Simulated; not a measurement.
# Molecular dynamics, with input and output: NiSi (part 2 of 2)

Continued. System: NiSi (16 atoms in the cell). Method: DFT PBE, scalar-relativistic, plane waves, PAW, PAW set soft_1, no spin polarisation; cutoff 420 eV, 2×2×2 k-mesh, Fermi–Dirac smearing of 0.3 eV. The structure derives from an entry of the Crystallography Open Database. It belongs to a series of runs on one base structure; here: dynamics from the start.

Geometry of the input (Å; fractional positions):
```
0.0000  4.6419  4.6419
4.6419  0.0000  4.6419
4.6419  4.6419  0.0000
Si 0.4300  0.4300  0.4300
Si 0.9301  0.4300  0.2099
Si 0.2098  0.9301  0.4300
Si 0.4300  0.2099  0.9301
Ni 0.0735  0.0735  0.0735
Ni 0.5735  0.0735  0.2795
Ni 0.2795  0.5735  0.0735
Ni 0.0735  0.2795  0.5735
Si 0.9301  0.9301  0.9301
Si 0.4300  0.9301  0.7099
Si 0.7098  0.4300  0.9301
Si 0.9301  0.7098  0.4300
Ni 0.5735  0.5735  0.5735
Ni 0.0735  0.5735  0.7795
Ni 0.7795  0.0735  0.5735
Ni 0.5735  0.7795  0.0735
```

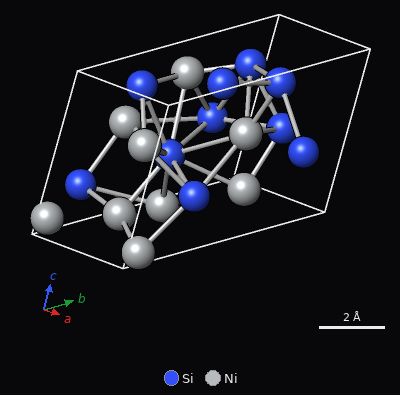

Fig. 1: The geometry at step 103 of the log (ball-and-stick view of the cell of the calculation, seen slightly off an axis).

Log, continued
```
md step    82: t =   184.50 fs  T =  4445.7 K  F+E_penalty+E_count = -51805.71959877 eV  E_kin = 8.619703 eV  conserved = -51804.25727373 eV  (5 SCF iters)
md step    83: t =   186.75 fs  T =  4411.9 K  F+E_penalty+E_count = -51805.62269313 eV  E_kin = 8.554316 eV  conserved = -51804.25611122 eV  (5 SCF iters)
md step    84: t =   189.00 fs  T =  4392.4 K  F+E_penalty+E_count = -51805.56462088 eV  E_kin = 8.516344 eV  conserved = -51804.25721787 eV  (5 SCF iters)
md step    85: t =   191.25 fs  T =  4379.5 K  F+E_penalty+E_count = -51805.53073610 eV  E_kin = 8.491479 eV  conserved = -51804.26060260 eV  (5 SCF iters)
md step    86: t =   193.50 fs  T =  4350.0 K  F+E_penalty+E_count = -51805.47433300 eV  E_kin = 8.434237 eV  conserved = -51804.26524088 eV  (5 SCF iters)
md step    87: t =   195.75 fs  T =  4272.0 K  F+E_penalty+E_count = -51805.33184914 eV  E_kin = 8.283071 eV  conserved = -51804.26951571 eV  (5 SCF iters)
md step    88: t =   198.00 fs  T =  4118.2 K  F+E_penalty+E_count = -51805.04715971 eV  E_kin = 7.984689 eV  conserved = -51804.27167776 eV  (5 SCF iters)
md step    89: t =   200.25 fs  T =  3878.6 K  F+E_penalty+E_count = -51804.59786184 eV  E_kin = 7.520226 eV  conserved = -51804.27025889 eV  (6 SCF iters)
md step    90: t =   202.50 fs  T =  3571.7 K  F+E_penalty+E_count = -51804.01622275 eV  E_kin = 6.925183 eV  conserved = -51804.26489947 eV  (9 SCF iters)
md step    91: t =   204.75 fs  T =  3243.9 K  F+E_penalty+E_count = -51803.39144595 eV  E_kin = 6.289686 eV  conserved = -51804.25766652 eV  (6 SCF iters)
md step    92: t =   207.00 fs  T =  2952.9 K  F+E_penalty+E_count = -51802.83690210 eV  E_kin = 5.725368 eV  conserved = -51804.25261169 eV  (5 SCF iters)
md step    93: t =   209.25 fs  T =  2739.0 K  F+E_penalty+E_count = -51802.43212526 eV  E_kin = 5.310588 eV  conserved = -51804.25222632 eV  (6 SCF iters)
md step    94: t =   211.50 fs  T =  2609.1 K  F+E_penalty+E_count = -51802.18821474 eV  E_kin = 5.058705 eV  conserved = -51804.25481781 eV  (6 SCF iters)
md step    95: t =   213.75 fs  T =  2547.6 K  F+E_penalty+E_count = -51802.07097715 eV  E_kin = 4.939451 eV  conserved = -51804.25671452 eV  (6 SCF iters)
md step    96: t =   216.00 fs  T =  2541.0 K  F+E_penalty+E_count = -51802.05252515 eV  E_kin = 4.926812 eV  conserved = -51804.25624597 eV  (6 SCF iters)
md step    97: t =   218.25 fs  T =  2591.0 K  F+E_penalty+E_count = -51802.13680102 eV  E_kin = 5.023674 eV  conserved = -51804.25471751 eV  (5 SCF iters)
md step    98: t =   220.50 fs  T =  2706.2 K  F+E_penalty+E_count = -51802.34282676 eV  E_kin = 5.246973 eV  conserved = -51804.25453856 eV  (6 SCF iters)
md step    99: t =   222.75 fs  T =  2885.8 K  F+E_penalty+E_count = -51802.67025670 eV  E_kin = 5.595320 eV  conserved = -51804.25708089 eV  (5 SCF iters)
md step   100: t =   225.00 fs  T =  3109.4 K  F+E_penalty+E_count = -51803.07856655 eV  E_kin = 6.028907 eV  conserved = -51804.26170531 eV  (10 SCF iters)
md step   101: t =   227.25 fs  T =  3340.4 K  F+E_penalty+E_count = -51803.49515057 eV  E_kin = 6.476674 eV  conserved = -51804.26634079 eV  (5 SCF iters)
md step   102: t =   229.50 fs  T =  3540.2 K  F+E_penalty+E_count = -51803.84485982 eV  E_kin = 6.864179 eV  conserved = -51804.26901269 eV  (5 SCF iters)
md step   103: t =   231.75 fs  T =  3683.7 K  F+E_penalty+E_count = -51804.07960750 eV  E_kin = 7.142361 eV  conserved = -51804.26892317 eV  (5 SCF iters)
md step   104: t =   234.00 fs  T =  3765.9 K  F+E_penalty+E_count = -51804.19209695 eV  E_kin = 7.301799 eV  conserved = -51804.26641259 eV  (5 SCF iters)
md step   105: t =   236.25 fs  T =  3801.3 K  F+E_penalty+E_count = -51804.21255853 eV  E_kin = 7.370393 eV  conserved = -51804.26246241 eV  (5 SCF iters)
md step   106: t =   238.50 fs  T =  3816.4 K  F+E_penalty+E_count = -51804.19462658 eV  E_kin = 7.399695 eV  conserved = -51804.25841396 eV  (5 SCF iters)
md step   107: t =   240.75 fs  T =  3839.5 K  F+E_penalty+E_count = -51804.19486130 eV  E_kin = 7.444482 eV  conserved = -51804.25580225 eV  (5 SCF iters)
md step   108: t =   243.00 fs  T =  3888.6 K  F+E_penalty+E_count = -51804.24938189 eV  E_kin = 7.539565 eV  conserved = -51804.25586804 eV  (5 SCF iters)
md step   109: t =   245.25 fs  T =  3961.9 K  F+E_penalty+E_count = -51804.35546272 eV  E_kin = 7.681776 eV  conserved = -51804.25882435 eV  (5 SCF iters)
md step   110: t =   247.50 fs  T =  4036.9 K  F+E_penalty+E_count = -51804.46860415 eV  E_kin = 7.827066 eV  conserved = -51804.26359746 eV  (10 SCF iters)
md step   111: t =   249.75 fs  T =  4077.6 K  F+E_penalty+E_count = -51804.51861804 eV  E_kin = 7.906132 eV  conserved = -51804.26835111 eV  (5 SCF iters)
md step   112: t =   252.00 fs  T =  4049.7 K  F+E_penalty+E_count = -51804.43750960 eV  E_kin = 7.851951 eV  conserved = -51804.27120199 eV  (6 SCF iters)
md step   113: t =   254.25 fs  T =  3934.6 K  F+E_penalty+E_count = -51804.18841886 eV  E_kin = 7.628812 eV  conserved = -51804.27065933 eV  (5 SCF iters)
md step   114: t =   256.50 fs  T =  3741.6 K  F+E_penalty+E_count = -51803.78791911 eV  E_kin = 7.254567 eV  conserved = -51804.26601825 eV  (5 SCF iters)
md step   115: t =   258.75 fs  T =  3511.7 K  F+E_penalty+E_count = -51803.31494884 eV  E_kin = 6.808855 eV  conserved = -51804.25799166 eV  (6 SCF iters)
md step   116: t =   261.00 fs  T =  3310.5 K  F+E_penalty+E_count = -51802.89738214 eV  E_kin = 6.418709 eV  conserved = -51804.24924747 eV  (5 SC
SCF 300 converged in 5 iterations: F = -51804.966972 eV  dr2 = 2.97e-9
md step   299: t =   672.75 fs  T =  2994.3 K  F+E_penalty+E_count = -51804.96697173 eV  E_kin = 5.805661 eV  conserved = -51804.25684255 eV  (5 SCF iters)
iter 1 solved again at ethr=3.88e-5 eV; its pass at ethr=3.10e-3 eV (dr2=6.83e-2 eV) is discarded
SCF iter   1: F=—  HF=-51805.148049 eV  |F-HF|=—  |Δ(HF+E_count)|=         —  Δρ=4.76e-3  dr2=7.15e-2  ethr=3.88e-5  ⟨swp⟩=1.6  Hψ=4012  notcnv=0
preconditioner: auto → Kerker (q_TF=auto, 2.671 Å⁻¹)  [metal: Δε(μ)=0.044 eV  Ē_g=7.706 eV  σ=0.300 eV  W_gap=0.04  n_scr=58 (ndim 8)  ℏωp=27.8 eV  f_vac=0.000  D(μ)=8.02/eV (n_scr^D=58)]
SCF iter   2: F=—  HF=-51805.139321 eV  |F-HF|=—  |Δ(HF+E_count)|=   8.73e-3  Δρ=2.57e-3  dr2=2.79e-2  ethr=3.88e-5  ⟨swp⟩=1.0  Hψ=904  notcnv=0
SCF iter   3: F=—  HF=-51805.133127 eV  |F-HF|=—  |Δ(HF+E_count)|=   6.19e-3  Δρ=5.23e-4  dr2=9.81e-4  ethr=1.58e-5  ⟨swp⟩=2.0  Hψ=1209  notcnv=0
SCF iter   4: F=—  HF=-51805.133025 eV  |F-HF|=—  |Δ(HF+E_count)|=   1.01e-4  Δρ=2.90e-4  dr2=1.33e-4  ethr=5.58e-7  ⟨swp⟩=2.2  Hψ=1391  notcnv=0
SCF iter   5: F=—  HF=-51805.132931 eV  |F-HF|=—  |Δ(HF+E_count)|=   9.42e-5  Δρ=8.22e-5  dr2=1.33e-5  ethr=7.54e-8  ⟨swp⟩=2.6  Hψ=1614  notcnv=0
SCF iter   6: F=—  HF=-51805.133035 eV  |F-HF|=—  |Δ(HF+E_count)|=   1.04e-4  Δρ=3.52e-5  dr2=2.62e-6  ethr=7.58e-9  ⟨swp⟩=2.0  Hψ=1597  notcnv=0
SCF iter   7: F=—  HF=-51805.133035 eV  |F-HF|=—  |Δ(HF+E_count)|=   2.31e-7  Δρ=1.89e-5  dr2=4.77e-7  ethr=1.49e-9  ⟨swp⟩=2.0  Hψ=1198  notcnv=0
SCF iter   8: F=—  HF=-51805.133035 eV  |F-HF|=—  |Δ(HF+E_count)|=   5.18e-8  Δρ=3.80e-6  dr2=2.73e-8  ethr=2.71e-10  ⟨swp⟩=2.0  Hψ=1206  notcnv=0
SCF iter   9: F=-51805.133035 eV  HF=-51805.133035 eV  |F-HF|=5.36e-9  |Δ(HF+E_count)|=   1.43e-9  Δρ=1.87e-6  dr2=6.62e-9  ethr=9.09e-12  ⟨swp⟩=4.0  Hψ=3112  notcnv=0
SCF 301 converged in 9 iterations: F = -51805.133035 eV  dr2 = 6.62e-9
md step   300: t =   675.00 fs  T =  3118.5 K  F+E_penalty+E_count = -51805.13303491 eV  E_kin = 6.046451 eV  conserved = -51804.25778540 eV  (9 SCF iters)
```

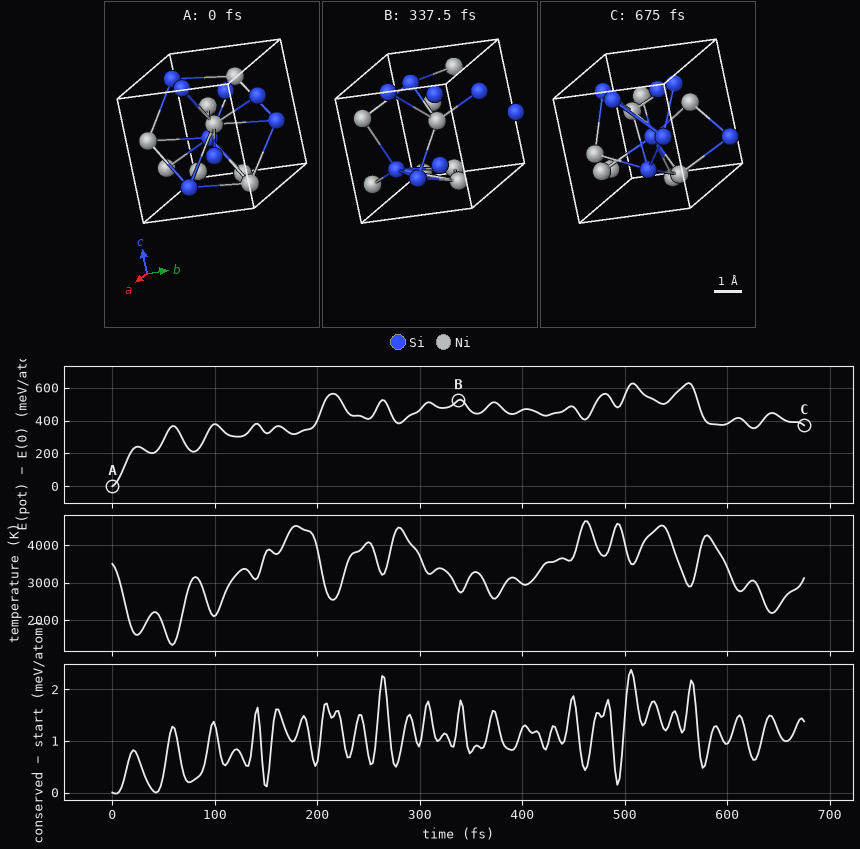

Fig. 2: Frames of the molecular dynamics (ball-and-stick, reduced simulation cell, seen slightly off an axis) above the curves, on which the letters mark them. The trajectory kept here has 301 frames over 675 fs. The temperature starts at 3500 K, ranges from 1336 to 4637 K and averages 3417 K over the second half. The potential energy ends 370.8 meV/atom above its first value. The conserved quantity stays within 2.4 meV/atom. With the common drift removed, the root-mean-square displacement is 0.94 Å.

```
SCF converged after 9 iterations
Free energy (F): -51805.133035 eV
Harris-Foulkes:  -51805.133035 eV  (|F-HF|=5.36e-9)
Internal energy: -51802.630245 eV  (E = F + TS)
E sigma→0 (E₀):  -51803.881640 eV
Entropy (-TS):   -2.502790 eV (-156.424 meV/atom)
Fermi energy:    14.004365 eV
--- Per-component energies (eV) ---
  E_band       = -2682.131714
  E_kinetic    = 3088.892566
  E_local      = -31659.137505  (includes V_loc(G=0)·N_el)
  E_nonlocal   = -759.334167
  E_hartree    = 16522.823198
  E_xc         = -1370.302594
  E_vxc        = -1568.147089  (∫ρ·V_xc dr)
  E_paw        = -17358.865676  (= ΣΔE_a)
  E_vpaw       = -4830.060619  (= ΣTr[D̂ρ^β])
  E_aug_tail   = 0.008286  (compensation charges beyond the density's cutoff)
  E_ewald      = -20266.714354
  E_smearing   = -2.502790  (= −TS)
  E_closure    = 0.000000  (closes the sum)
  Σ components = -51805.133035   (vs F -51805.133035, Δ=0.00e0)
--- Forces (eV/Å), atoms counted from 1 ---
  atom   1  Si    -0.10736968     0.25240405     2.38967824
  atom   2  Si    -0.31527519     2.18112818    -3.18237828
  atom   3  Si    -0.33462308     0.69043387     0.14997738
  atom   4  Si     0.32980848    -0.14601665     0.69636803
  atom   5  Ni     0.68525229     0.99540577     0.28529994
  atom   6  Ni     0.11903530    -3.23909765     0.70060093
  atom   7  Ni    -0.73078524    -0.50743276     0.07692801
  atom   8  Ni    -1.14925924     2.93618828    -1.10845564
  atom   9  Si    -1.27018443    -3.70897255     2.48379468
  atom  10  Si     0.96693485    -1.04842603    -0.37000948
  atom  11  Si     0.63784135     1.44698069    -0.48630314
  atom  12  Si     0.71120932     1.29969253     0.63865391
  atom  13  Ni    -0.24552014    -1.48155027    -1.29238003
  atom  14  Ni    -0.33588520     0.64357414    -0.08848043
  atom  15  Ni    -0.00202111    -0.56619398    -0.38422197
  atom  16  Ni     1.04084965     0.25186644    -0.50906696
  max |Σ_I F_I| component: 1.60e-5 eV/Å
--- MD trajectory: 300 steps, t = 0.0 → 675.0 fs ---
  final state: T = 3118.5 K   F+E_penalty+E_count = -51805.13303491 eV   E_kin = 6.046451 eV
  conserved energy: peak-to-peak 3.840e-2 eV (2.400e-3 eV/atom) over 675.0 fs
```

Trajectory as extended XYZ (Å, eV, eV/Å), 6 of the 301 frames kept, from step=0 to step=300
```
16
Lattice="0.0000 4.6419 4.6419 4.6419 0.0000 4.6419 4.6419 4.6419 0.0000" Properties=species:S:1:pos:R:3:forces:R:3 step=0 time_fs=0.0 energy=-51811.06603 temperature=3500.0
Si    3.9925    3.9925    3.9925   -0.5142  -0.5142  -0.5142
Si    2.9704    5.2913    6.3135    0.5142   0.5142  -0.5142
Si    6.3135    2.9704    5.2913   -0.5142   0.5142   0.5142
Si    5.2913    6.3135    2.9704    0.5142  -0.5142   0.5142
Ni    0.6824    0.6824    0.6824    0.1197   0.1197   0.1197
Ni    1.6386    3.9596    3.0033   -0.1197  -0.1197   0.1197
Ni    3.0033    1.6386    3.9596    0.1197  -0.1197  -0.1197
Ni    3.9596    3.0033    1.6386   -0.1197   0.1197  -0.1197
Si    8.6345    8.6345    8.6345   -0.5142  -0.5142  -0.5142
Si    7.6123    5.2913    6.3135    0.5142   0.5142  -0.5142
Si    6.3135    7.6123    5.2913   -0.5142   0.5142   0.5142
Si    5.2913    6.3135    7.6123    0.5142  -0.5142   0.5142
Ni    5.3243    5.3243    5.3243    0.1197   0.1197   0.1197
Ni    6.2805    3.9596    3.0033   -0.1197  -0.1197   0.1197
Ni    3.0033    6.2805    3.9596    0.1197  -0.1197  -0.1197
Ni    3.9596    3.0033    6.2805   -0.1197   0.1197  -0.1197
16
Lattice="0.0000 4.6419 4.6419 4.6419 0.0000 4.6419 4.6419 4.6419 0.0000" Properties=species:S:1:pos:R:3:forces:R:3 step=60 time_fs=135.0 energy=-51805.51606 temperature=3225.3
Si    3.8951    3.5230    3.6851    0.3094   1.2491   0.3746
Si    3.2895    5.4918    6.6403   -3.5948  -3.5658  -1.5560
Si    6.4287    3.0916    5.4463   -1.0823   1.6181   0.4587
Si    5.4042    6.8900    3.4055    1.9197  -3.9029  -2.0027
Ni    0.7154    0.8613    0.6672   -2.1348   1.2026   1.1093
Ni    1.8169    4.4434    3.3054   -0.7481  -1.6569  -2.6712
Ni    2.8793    1.5077    4.2433   -0.1503  -0.6259   0.0021
Ni    4.1393    2.6493    1.3156    0.8034   2.7781  -0.7319
Si    8.8851    8.5171    8.5805   -3.9904   3.3150   0.3069
Si    7.9448    5.1016    6.4005    0.0102   0.6190  -0.6815
Si    6.3595    8.2825    5.2966    1.9749  -2.3495   2.0396
Si    5.0696    6.1923    7.6275    3.4561   0.4987   1.9420
Ni    5.0352    5.2267    4.8717    0.7387  -0.9956   0.3739
Ni    6.1221    3.6013    2.9524    0.5253   0.6719  -0.0160
Ni    2.6889    6.1863    4.2834    2.2582   1.4020  -0.5024
Ni    4.0445    3.0549    5.8955   -0.2952  -0.2580   1.5545
16
Lattice="0.0000 4.6419 4.6419 4.6419 0.0000 4.6419 4.6419 4.6419 0.0000" Properties=species:S:1:pos:R:3:forces:R:3 step=120 time_fs=270.0 energy=-51803.52932 temperature=3682.1
Si    3.7286    4.1994    3.8853   -1.7028   2.1329  -1.2225
Si    3.2010    5.1778    6.3239   -0.1801   2.0293  -0.0535
Si    6.5980    2.8517    6.0802   -0.2842  -0.3632  -1.3365
Si    5.2768    5.6159    2.8929    0.3793   1.5386   0.1236
Ni    0.4374    0.3404    0.6004    3.9612   2.2803   2.4536
Ni    1.3462    3.6561    3.3899   -0.9185   0.5663   0.1068
Ni    2.9709    1.8696    3.4962   -1.0910  -0.9547   1.5178
Ni    4.2213    3.1294    2.0754    0.4283   0.0850  -2.9832
Si    8.1286    8.9850    9.0202   -3.5334  -2.4258  -2.3087
Si    7.3729    5.7731    6.2485    1.6358  -3.1848   0.0412
Si    6.3304    7.4758    5.5039   -2.9026   0.2733  -5.6119
Si    5.2804    6.7610    8.3299    0.9555  -1.6522   1.5389
Ni    5.3231    4.9387    5.7716    2.1920   1.9653  -0.4682
Ni    6.5546    3.6552    2.6190   -0.7565   3.9682   3.1370
Ni    3.2523    6.8103    3.3740    1.8879  -1.6906   2.6012
Ni    3.9864    3.2508    5.6326   -0.0709  -4.5680   2.4643
16
Lattice="0.0000 4.6419 4.6419 4.6419 0.0000 4.6419 4.6419 4.6419 0.0000" Properties=species:S:1:pos:R:3:forces:R:3 step=180 time_fs=405.0 energy=-51803.55043 temperature=2952.3
Si    2.5178    4.2335    4.1795    2.7396   2.3377  -2.8888
Si    3.2648    5.2609    6.2034    0.7683   0.2267   0.3851
Si    6.4304    3.4111    5.2391    1.5117   0.1076   3.9930
Si    5.7238    5.5287    2.7781   -0.8989   0.0158   1.9565
Ni    1.0932    1.4374    0.6786   -0.2774  -0.5265   0.4754
Ni    0.7506    3.6589    2.4331    0.0585   0.2330   1.4545
Ni    2.8459    1.8028    3.9382    1.6470  -0.6153  -0.7995
Ni    3.8782    2.8358    2.0586    0.8622   0.4482  -1.0011
Si    8.6991    8.9574    9.0120    0.0866  -2.4908  -1.8265
Si    8.1407    5.3392    6.2042   -0.7617  -0.3213   2.4898
Si    6.0327    7.4638    5.1821   -3.8929   0.7398   2.7131
Si    5.4382    5.8699    7.8677   -0.3622   1.2262  -2.9799
Ni    5.7639    5.4872    5.2959   -1.8485  -2.3158   0.7371
Ni    6.5097    3.4497    3.3390   -0.2271   0.0606  -5.0210
Ni    3.6662    6.5410    3.8491    0.5862  -0.6698   0.5908
Ni    3.4263    2.8086    6.1410    0.0085   1.5440  -0.2786
16
Lattice="0.0000 4.6419 4.6419 4.6419 0.0000 4.6419 4.6419 4.6419 0.0000" Properties=species:S:1:pos:R:3:forces:R:3 step=240 time_fs=540.0 energy=-51802.99984 temperature=4450.2
Si    3.3409    4.3659    3.3575   -0.3261  -2.7199  -0.1078
Si    3.4625    5.6414    6.5717    0.1939   0.5049  -1.3806
Si    6.0001    2.8034    5.8893    1.4015   2.4793   1.5389
Si    5.3783    5.5054    3.0219    1.0534   2.6261   1.3906
Ni    0.5151    1.4749   -0.0478    1.8156  -2.8748  -0.5686
Ni    1.3927    3.0280    4.0113   -0.1113   0.4057   0.0831
Ni    3.1961    1.7036    3.8932   -2.1504   0.0991  -0.0234
Ni    4.5128    2.8810    1.4433   -1.5548   0.6404  -1.3114
Si    8.8059    8.4501    7.9204   -0.1020   0.4695   3.2484
Si    8.1957    5.9407    6.1567   -0.3297  -2.7484  -0.0479
Si    6.3743    8.9068    5.9886   -2.6590   0.9635  -3.5896
Si    6.0028    6.0779    7.0285    0.5440  -0.8118   0.9005
Ni    5.2693    5.0685    5.3171    0.1129  -0.6646  -1.7573
Ni    5.9291    3.4105    3.1884    0.2897   0.0364   4.0289
Ni    2.9102    6.3050    4.2751    0.5434   1.4785   0.7611
Ni    3.5803    3.3714    6.0029    1.2790   0.1161  -3.1651
16
Lattice="0.0000 4.6419 4.6419 4.6419 0.0000 4.6419 4.6419 4.6419 0.0000" Properties=species:S:1:pos:R:3:forces:R:3 step=300 time_fs=675.0 energy=-51805.13303 temperature=3118.5
Si    3.8232    3.1785    3.3415   -0.1074   0.2524   2.3897
Si    4.2825    5.2375    6.7392   -0.3153   2.1811  -3.1824
Si    6.4820    2.6143    6.2906   -0.3346   0.6904   0.1500
Si    4.6510    5.9524    2.7628    0.3298  -0.1460   0.6964
Ni    0.0308    0.9368   -0.1553    0.6853   0.9954   0.2853
Ni    1.8146    4.3039    3.5224    0.1190  -3.2391   0.7006
Ni    2.4070    1.1314    3.2677   -0.7308  -0.5074   0.0769
Ni    4.1736    3.0441    1.2644   -1.1493   2.9362  -1.1085
Si    8.4306    8.4178    8.1797   -1.2702  -3.7090   2.4838
Si    7.5163    5.8097    5.6527    0.9669  -1.0484  -0.3700
Si    6.3382    8.2583    6.2491    0.6378   1.4470  -0.4863
Si    6.2167    6.2332    7.4882    0.7112   1.2997   0.6387
Ni    5.5300    6.2014    5.1146   -0.2455  -1.4816  -1.2924
Ni    6.1594    3.3856    4.1510   -0.3359   0.6436  -0.0885
Ni    3.0591    6.0501    4.6851   -0.0020  -0.5662  -0.3842
Ni    4.0450    3.1417    5.8655    1.0408   0.2519  -0.5091
```

Key numbers

| quantity | value |
| --- | --- |
| outcome | finished |
| mean temperature over the second half | 3417 K |
| trajectory | 300 steps, 675 fs |
| ensemble | nvt_nose_hoover |
| temperature in the input | 3500.0 K |
| time step | 2.25 fs |
| space group of the start (tolerance 0.01 Å) | P2₁3 (198) |
| electrons treated | 176 |
| potential energy (free energy of the electrons) (last step) | −51805.1330 eV |
| Fermi energy (last step) | 14.004 eV |
| largest force (length of the vector) (last step) | 4.641 eV/Å |
| hardware | 2 threads of Arm Neoverse V2, 24 GiB of memory available, shared host |
| wall time | 17 min (CPU time 34 min) |
| peak memory | 0.81 GiB |

Remarks

The input asks for low accuracy. The run has no spin polarisation, so a magnetic state may lie lower. The k-point mesh may be coarse for a cell of this size, so the results may not be converged.
